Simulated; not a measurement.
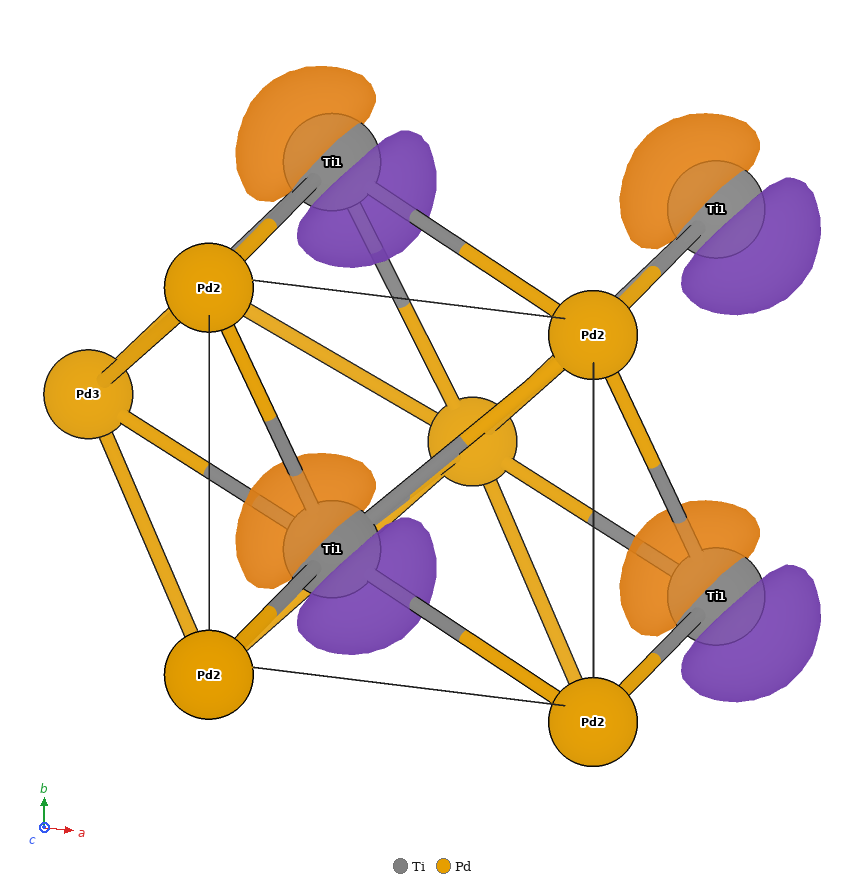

TiPd₂: one atom of the 3-atom cell (and its periodic copies) was moved a little. Density after less density before, orange at +0.5 and purple at −0.5 e/Å³, seen along the c axis; cell a = 3.27 Å, b = 3.27 Å, c = 4.96 Å, α = 109.27°, β = 109.27°, γ = 90.00°. The lobes lie largely inside the PAW sphere, where the density is a smoothed one.

Space group I4/mmm; the calculation finds a residual pressure of about −13 GPa at this fixed cell. The cell comes from a database of computed structures, not from a measurement.

The calculation used DFT LDA, scalar-relativistic, plane waves, PAW.

Which atom moved, and which way?

Answer. Ti1 moved towards the orange lobe, up and to the left in the picture. In the run the shift was 0.10 Å roughly along [−1 1 0] in the axes of the cell drawn.

What restoring force does the calculation give for this move?

Answer. The force on it changes by 0.41 eV/Å along the move, against it: a stiffness of about 4.1 eV/Å² for this sublattice shift.

Of two timed runs behind this (inputs of 3 atoms), the shorter took 30 s of wall time and the longer 2 min, on one thread of Arm Neoverse V1. Launch command: `dft run input.yaml --threads 1 --pin off --max-ram 2560MiB --backend cpu --events-out ev --progress --plain --runs-dir out`. The hosts were shared with other jobs. The program was a development build.
